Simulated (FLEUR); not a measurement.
**Energy of TiAu along an even scaling of the cell**

System: TiAu (2 atoms in the cell).
Method: Kohn-Sham DFT of a periodic cell, LDA, all-electron, no spin polarisation (FLEUR MaX-R8.1 (later development tree)).

The 5 runs differ only in the geometry, by an even scaling of the cell at fixed fractional positions. The structure derives from a Materials Project entry.

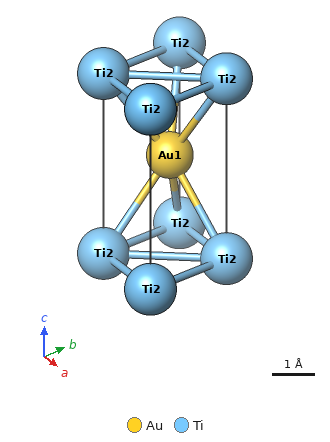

Figure 1. The structure of run 3 (ball-and-stick view of the cell of the calculation, seen slightly off an axis; atoms are numbered from 1 in the order of the input). An atom can appear more than once, as a periodic image.

## Input of run 3
```
<?xml version="1.0" encoding="UTF-8" standalone="no"?>
<fleurInput fleurInputVersion="0.39">
   <comment>
      TiAu                                                                                                
   </comment>
   <calculationSetup>
      <cutoffs Kmax="4.1" Gmax="12.7" GmaxXC="12.7" numbands="0"/>
      <scfLoop itmax="60" minDistance="0.00001" maxIterBroyd="15" imix="Anderson" alpha="0.05" precondParam="0.0" spinf="2.0" sdNocoIR="T"/>
      <coreElectrons ctail="T" frcor="F" kcrel="0" coretail_lmax="0"/>
      <xcFunctional name="vwn" relativisticCorrections="F"/>
      <magnetism jspins="1"/>
      <soc l_soc="F" theta="0.0" phi="0.0" spav="F"/>
      <expertModes spex="0" secvar="F"/>
      <geometryOptimization l_f="F" forcealpha="1.0" forcemix="BFGS" epsdisp="0.00001" epsforce="0.00001"/>
      <ldaU l_linMix="F" mixParam="0.05" spinf="1.0"/>
   </calculationSetup>
   <cell>
      <bzIntegration valenceElectrons="31.0" mode="hist" fermiSmearingEnergy="0.00183747">
         <kPointListSelection listName="default-1"/>
         <!-- k-points included here -->
         <xi:include xmlns:xi="http://www.w3.org/2001/XInclude" href="kpts.xml"> </xi:include>
      </bzIntegration>
      <!-- symmetry operations included here -->
      <xi:include xmlns:xi="http://www.w3.org/2001/XInclude" href="sym.xml"> </xi:include>
      <bulkLattice scale="1.0000000000">
         <bravaisMatrix>
            <row-1>    5.6436215804967924     0.0000000000000000     0.0000000000000000</row-1>
            <row-2>   -2.8218107902483962     4.8875196580202305     0.0000000000000000</row-2>
            <row-3>    0.0000000000000000     0.0000000000000000     8.6058467864986419</row-3>
         </bravaisMatrix>
      </bulkLattice>
   </cell>
   <atomSpecies>
      <species name="Gold (Au)" element="Au" atomicNumber="79">
         <mtSphere radius="2.42" gridPoints="827" logIncrement="0.016"/>
         <atomicCutoffs lmax="10" lnonsphr="10"/>
         <electronConfig flipSpins="F">
            <coreConfig>(1s1/2) (2s1/2) (2p1/2) (2p3/2) (3s1/2) (3p1/2) (3p3/2) (4s1/2) (3d3/2) (3d5/2) (4p1/2) (4p3/2) (4d3/2) (4d5/2) (4f5/2) (4f7/2)</coreConfig>
            <valenceConfig>(5s1/2) (5p1/2) (5p3/2) (6s1/2) (5d3/2) (5d5/2)</valenceConfig>
            <stateOccupation state="(6s1/2)" spinUp="0.500000" spinDown="0.500000"/>
         </electronConfig>
         <energyParameters s="6" p="6" d="5" f="5"/>
         <lo type="SCLO" l="0" n="5" eDeriv="0"/>
         <lo type="SCLO" l="1" n="5" eDeriv="0"/>
         <lo type="SCLO" l="1" n="5" eDeriv="1"/>
         <lo type="SCLO" l="2" n="5" eDeriv="2"/>
         <lo type="SCLO" l="3" n="5" eDeriv="2"/>
      </species>
      <species name="Titanium (Ti)" element="Ti" atomicNumber="22">
         <mtSphere radius="2.42" gridPoints="827" logIncrement="0.015"/>
         <atomicCutoffs lmax="10" lnonsphr="10"/>
         <electronConfig flipSpins="F">
            <coreConfig>(1s1/2) (2s1/2) (2p1/2) (2p3/2)</coreConfig>
            <valenceConfig>(3s1/2) (3p1/2) (3p3/2) (4s1/2) (3d3/2) (3d5/2)</valenceConfig>
            <stateOccupation state="(3d3/2)" spinUp="0.400000" spinDown="0.400000"/>
            <stateOccupation state="(3d5/2)" spinUp="0.600000" spinDown="0.600000"/>
         </electronConfig>
         <energyParameters s="4" p="4" d="3" f="4"/>
         <lo type="SCLO" l="0" n="3" eDeriv="0"/>
         <lo type="SCLO" l="1" n="3" eDeriv="0"/>
         <lo type="SCLO" l="1" n="3" eDeriv="1"/>
         <lo type="SCLO" l="2" n="3" eDeriv="2"/>
         <lo type="SCLO" l="3" n="4" eDeriv="2"/>
      </species>
   </atomSpecies>
   <atomGroups>
      <atomGroup species="Gold (Au)">
         <relPos label="                   1">1.000/3.000 -1.000/3.000 1.000/2.000</relPos>
         <force calculate="T" relaxXYZ="TTT"/>
      </atomGroup>
      <atomGroup species="Titanium (Ti)">
         <relPos label="                   2">.0000000000 .0000000000 .0000000000</relPos>
         <force calculate="T" relaxXYZ="TTT"/>
      </atomGroup>
   </atomGroups>
   <output dos="F" band="F" slice="F">
      <checks vchk="F" cdinf="F"/>
      <bandDOS minEnergy="-.5*Htr" maxEnergy="0.5*Htr" sigma="0.015" storeEVData="T"/>
      <vacuumDOS vacdos="F" integ="F" star="F" nstars="0" locx1="0.0" locy1="0.0" locx2="0.0" locy2="0.0" nstm="0" tworkf="0.0"/>
      <unfoldingBand unfoldBand="F" supercellX="1" supercellY="1" supercellZ="1"/>
      <plotting iplot="0" polar="F">
         <plot TwoD="T" vec1="  1.0  0.0  0.0" vec2="  0.0  1.0  0.0" vec3="  0.0  0.0  1.0" zero="  0.0  0.0  0.0" file="plot"/>
      </plotting>
      <chargeDensitySlicing numkpt="0" minEigenval="0.0" maxEigenval="0.0" nnne="0" pallst="F"/>
      <specialOutput eonly="F"/>
      <moessbauerParams electricFieldGradient="T" isomerShift="T" coreHyperfine="T" valenceHyperfine="T"/>
      <magneticCircularDichroism mcd="F" energyLo="-10.0" energyUp="0.0"/>
   </output>
  <!-- We include the file relax.xml here to enable relaxations (see documentation) -->
  <xi:include xmlns:xi="http://www.w3.org/2001/XInclude" href="relax.xml"> <xi:fallback/> </xi:include>
</fleurInput>
```

Command:
```bash
inpgen -f crystal.txt -profile fastHighL; fleur_MPI
```

Lattice vectors (Å) and fractional positions of run 3:
```
   2.986476    0.000000    0.000000
  -1.493238    2.586364    0.000000
   0.000000    0.000000    4.554018
Au  0.333333  0.666667  0.500000
Ti  0.000000  0.000000  0.000000
```

Run 4 has the same physical settings and fractional positions; its lattice vectors (Å) are:
```
   3.025776    0.000000    0.000000
  -1.512888    2.620399    0.000000
   0.000000    0.000000    4.613946
```

## Results, with one run withheld

| run | volume per atom (Å³) | free energy per atom, from the lowest run given (meV) |
| --- | --- | --- |
| 1 | 16.533 | 0.00 |
| 2 | 16.884 | 11.39 |
| 3 | 17.588 | 51.54 |
| 4 | 18.291 | ? |
| 5 | 18.643 | 145.13 |

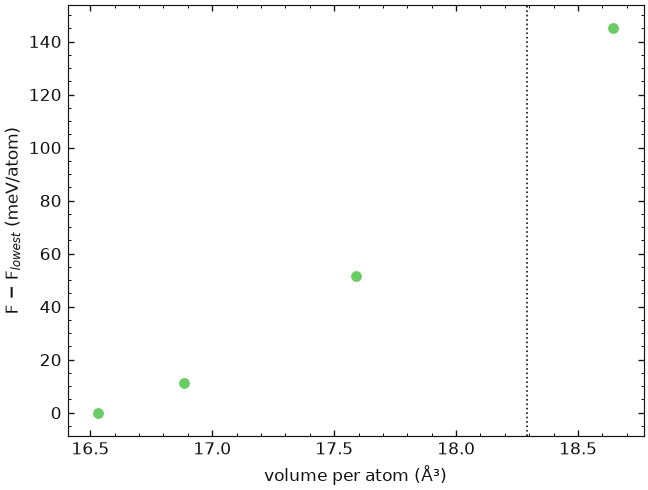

Figure 2. Free energy per atom of the runs given; the dotted line marks run 4.

Fit the runs given and predict run 4.

A quadratic polynomial in V^(−2/3) (the Birch–Murnaghan form), fitted to the 4 runs given, misses them by at most 0.12 meV per atom. With x = V^(−2/3) − 0.14903 Å⁻², it reads F = 37.634 − 11018 x + 7.0455e+05 x² (meV per atom). At run 4 it gives 110.01 meV per atom, and the run itself gives 110.22. The fit has no minimum inside this range.

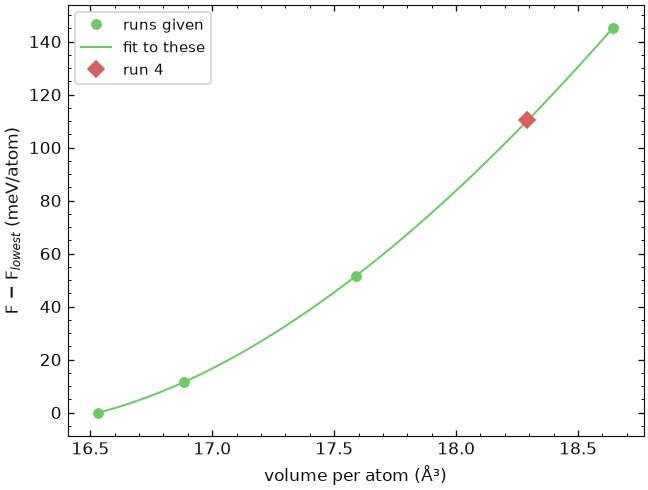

Figure 3. The fit and the withheld run.

## Output (run 4)
```
Welcome to FLEUR        (www.flapw.de)
      MaX-Release 8.1          (www.max-centre.eu)

 ========== k-point set info ==========
 Selected k-point list: default-1
 k-point list type: mesh
 10 x 10 x 6
 Number of k points: 56

 ------------Calculation Setup---------------------------
 Number of MPI-tasks      :            1
 Number of PE/node        :            1
 Number of OMP-threads    :            1
 Most efficient MPI parallelization for:
           1           2           4           7           8          14          28          56
 Additional eigenvalue parallelization possible
 Number of basis functions:          369
 Approximate size of matrices (H+S) per k-point:         0.004 GB
 --------------------------------------------------------

 Iteration:     1   Distance:      23.31142703 me/bohr^3

 Iteration:     2   Distance:      14.26198740 me/bohr^3

 Iteration:     3   Distance:       9.30127965 me/bohr^3

 Iteration:     4   Distance:       6.47526134 me/bohr^3

 Iteration:     5   Distance:       4.50211361 me/bohr^3

 Iteration:     6   Distance:       3.74447648 me/bohr^3

 Iteration:     7   Distance:       1.64906072 me/bohr^3

 Iteration:     8   Distance:       1.74707828 me/bohr^3

 Iteration:     9   Distance:       0.15653892 me/bohr^3

 Iteration:    10   Distance:       0.13617030 me/bohr^3

 Iteration:    11   Distance:       0.02416961 me/bohr^3

 Iteration:    12   Distance:       0.01257696 me/bohr^3

 Iteration:    13   Distance:       0.00625686 me/bohr^3

 Iteration:    14   Distance:       0.00098799 me/bohr^3

 Iteration:    15   Distance:       0.00114955 me/bohr^3

 Iteration:    16   Distance:       0.00092210 me/bohr^3

 Iteration:    17   Distance:       0.00050389 me/bohr^3

 Iteration:    18   Distance:       0.00014479 me/bohr^3

 Iteration:    19   Distance:       0.00007189 me/bohr^3

 Iteration:    20   Distance:       0.00001068 me/bohr^3

 Iteration:    21   Distance:       0.00001369 me/bohr^3

 Iteration:    22   Distance:       0.00000314 me/bohr^3

 ********************************************************************
 Run finished successfully
 Stop message:
   all done
 ********************************************************************
```

Notes: Spin–orbit coupling is left out, which matters for Au.

Run times: 5 timed runs behind this (LDA equation of state; inputs of 2 atoms) needed 81 s to 1.9 min of wall time each (median 95 s), on one thread of Arm Neoverse V2. The hosts were shared with other jobs.
